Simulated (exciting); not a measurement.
**Energy of As along an even scaling of the cell**

System: As (1 atom in the cell).
Method: Kohn-Sham DFT of a periodic cell, PBE, all-electron LAPW+lo, shipped species files, no spin polarisation (exciting sodium).

The 6 runs differ only in the geometry, by an even scaling of the cell at fixed fractional positions. The structure derives from a Materials Project entry.

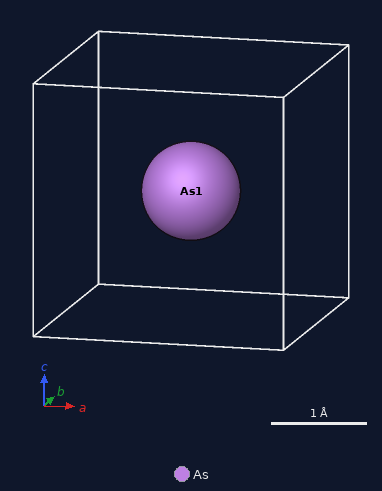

Figure 1. The structure of run 4 (ball-and-stick view of the cell of the calculation, seen slightly off an axis; atoms are numbered from 1 in the order of the input).

## Input of run 4
```
<input>
  <title>As</title>
  <structure speciespath="./" tshift="false">
    <crystal scale="1">
      <basevect>5.143054892057 0.000000000000 0.000000000000</basevect>
      <basevect>0.000000000000 5.143054892057 0.000000000000</basevect>
      <basevect>0.000000000000 0.000000000000 5.143054892057</basevect>
    </crystal>
    <species speciesfile="As.xml" rmt="2">
      <atom coord="0.500000000000 0.500000000000 0.500000000000"/>
    </species>
  </structure>
  <groundstate do="fromscratch" ngridk="10 10 10" rgkmax="9" gmaxvr="14" lmaxapw="10" lmaxmat="10" lmaxvr="8" xctype="GGA_PBE" stype="Fermi Dirac" swidth="0.00183747" nempty="8" ValenceRelativity="iora*" epsengy="1e-05" epspot="1e-05" maxscl="60" outputlevel="normal"/>
</input>
```

Command:
```bash
OMP_NUM_THREADS=1 exciting_smp
```

Run 5 has the same physical settings and fractional positions; its lattice vectors (Å) are:
```
   2.739261    0.000000    0.000000
   0.000000    2.739261    0.000000
   0.000000    0.000000    2.739261
```

## Results, with one run withheld

| run | volume per atom (Å³) | free energy per atom, from the lowest run given (meV) |
| --- | --- | --- |
| 1 | 18.578 | 39.55 |
| 2 | 19.368 | 10.92 |
| 3 | 19.764 | 3.16 |
| 4 | 20.159 | 0.00 |
| 5 | 20.554 | ? |
| 6 | 20.949 | 5.04 |

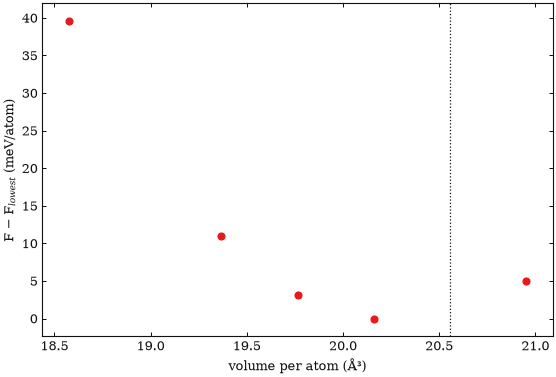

Figure 2. Free energy per atom of the runs given; the dotted line marks run 5.

Fit the runs given and predict run 5.

A cubic polynomial in V^(−2/3) (the Birch–Murnaghan form), fitted to the 5 runs given, misses them by at most 0.11 meV per atom. With x = V^(−2/3) − 0.13692 Å⁻², it reads F = 3.6413 + 3117.2 x + 6.0607e+05 x² − 5.3195e+06 x³ (meV per atom). At run 5 it gives 0.59 meV per atom, and the run itself gives 0.70. The fit has its minimum at 20.289 Å³ per atom, where V d²F/dV² gives 81.9 GPa: the bulk modulus at this level, since symmetry fixes the shape and the positions.

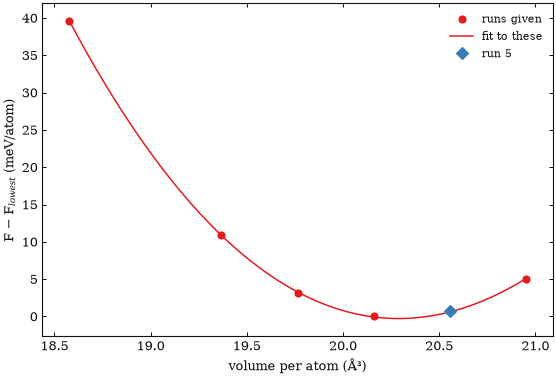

Figure 3. The fit and the withheld run.

## Some lines of the output (run 5)
```
[...]
 Absolute change in total energy   (target) :  0.299948E-03  ( 0.100000E-04)
 Total energy                               :     -2261.09346755
 Fermi energy                               :         0.26102762
 DOS at Fermi energy (states/Ha/cell)       :         7.14803261
 Absolute change in total energy   (target) :  0.147483E-04  ( 0.100000E-04)
 Total energy                               :     -2261.09346743
 Fermi energy                               :         0.26102764
 DOS at Fermi energy (states/Ha/cell)       :         7.14803322
 Absolute change in total energy   (target) :  0.116484E-06  ( 0.100000E-04)
 Total energy                               :     -2261.09346754
 DOS at Fermi energy (states/Ha/cell)       :         7.14803331
 Absolute change in total energy   (target) :  0.106166E-06  ( 0.100000E-04)
 Total energy                               :     -2261.09346752
 DOS at Fermi energy (states/Ha/cell)       :         7.14803329
```

Wall times: PBE equation of state (5 runs), 31 to 43 s each; PBE single point, 36 s. They ran on one thread of AMD EPYC 7R43 (Zen 3). This isn't a like-for-like benchmark. The hosts were shared with other jobs, which can slow a run.
